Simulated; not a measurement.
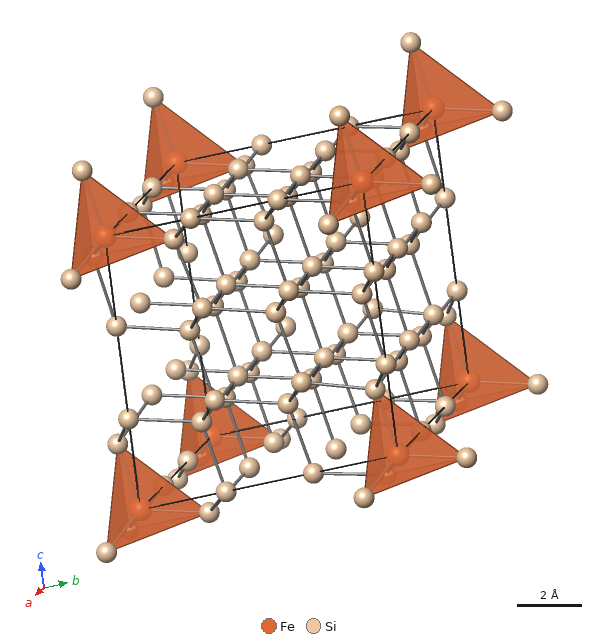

View slightly off an axis, drawn as a polyhedral model. The frame is the simulation cell; atoms at its boundary are shown with their periodic copies. Some atoms of the next cells are drawn as well.

Edges and angles: a = 11.513 Å, b = 11.513 Å, c = 11.513 Å, α = 60.00°, β = 60.00°, γ = 60.00°.

The composition is FeSi$_{53}$.

> What are the neighbours of Fe?

Four Si in a tetrahedral arrangement at about 2.2 Å.

> What is the topology of the bonding, in broad terms?

The bonds build a three-dimensional framework.

> What shapes are drawn, and how do they link up?

The polyhedra are FeSi4 tetrahedra; they share no atoms with one another.

Origin of the cell: a structure as deposited in the Crystallography Open Database, repeated into a supercell with a point defect put in. The atoms were relaxed in a fixed cell with the program, DFT, PBE, plane-wave PAW, scalar-relativistic.

Time and hardware: the run behind this (54 atoms in its input) took 3.1 min on 4 threads of Intel Xeon Platinum 8259CL (Skylake/Cascade Lake), with a peak memory of 4.9 GiB. The host was shared, so the time is rough. The program was a development build.
